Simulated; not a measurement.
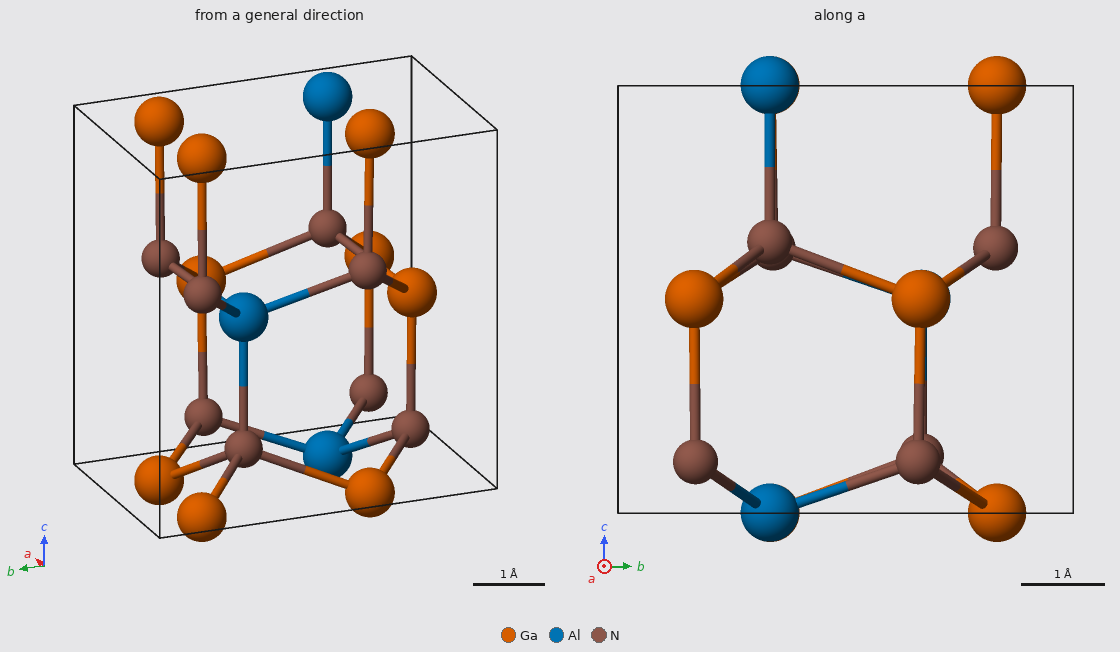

Shown here is a ball-and-stick view of the crystal, taken from a general direction and along the a axis. The wireframe shows the conventional unit cell.

Bond cut-offs: Al–N up to 2.40 Å, Ga–N up to 2.48 Å (cut-off distances).

Find the formula by counting the atoms in the cell.

Answer. AlGa3N4. The cell holds 2 Al, 6 Ga, 8 N, counting shared atoms by their share.

What kind of lattice is this?

Answer. Primitive hexagonal.

Space group?

Answer. P6_3mc (No. 186), with Ga on 6c, Al on 2b, N on 6c and N on 2b.

Which atoms are bonded to N?

Answer. Each N has three Ga and one Al in a tetrahedral arrangement (about 2.0 Å to Ga, 1.9 Å to Al).

What extended units do the bonds make?

Answer. The bonds build a three-dimensional framework.

Origin of the cell: a structure listed in the Materials Project, with elements exchanged, so it need not be a known form of the compound. It is drawn as it came out of a relaxation with DFT PBE, scalar-relativistic, plane waves, PAW.

The PBE cell relaxation behind this (16 atoms in its input) took 2.2 min (wall time) on 2 threads of Arm Neoverse V1, with a peak memory of 0.57 GiB. The host was shared, so the time is rough. The program was a development build.
